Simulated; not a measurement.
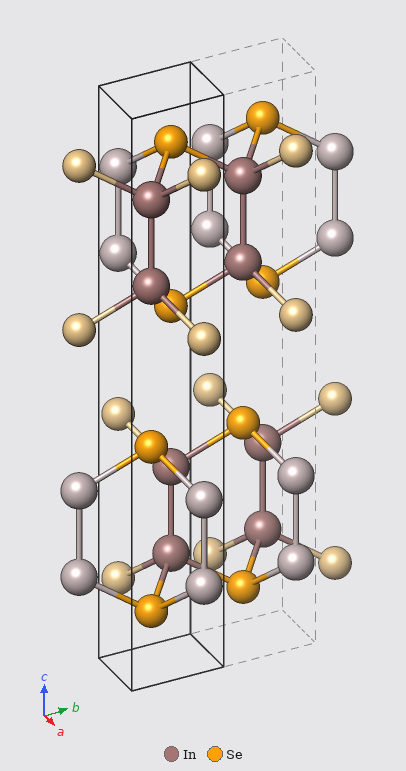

A ball-and-stick rendering, viewed slightly off an axis. The conventional unit cell (solid box) is repeated to 1×2×1 cells. Neighbours across the faces are drawn wherever a bond reaches them, in fainter colours.

InSe, space group P6_3/mmc (No. 194), a = 4.09 Å, b = 4.09 Å, c = 18.71 Å, α = 90.00°, β = 90.00°, γ = 120.00°.

Results below were computed with an electronic-structure code, DFT PBE, scalar-relativistic, plane waves, PAW; the settings were plane-wave cutoff 420 eV, k-grid 12×12×2, Gaussian smearing of 0.02 eV, no spin polarisation.

### Is the electronic structure metallic or gapped?

A semiconductor at this level, with a gap of 0.80 eV on the k-mesh (the true edges may lie between mesh points, so the gap can be somewhat smaller).

The structure comes from a structure as deposited in the Crystallography Open Database. The picture shows the end point of a geometry optimisation with DFT PBE, scalar-relativistic, plane waves, PAW.

A run of the PBE cell relaxation behind this (8 atoms in its input) took 69 s of wall time on one thread of Intel Xeon Platinum 8375C (Ice Lake), with a peak memory of 0.89 GiB. The host was shared, so the time is rough. The program was a development build.
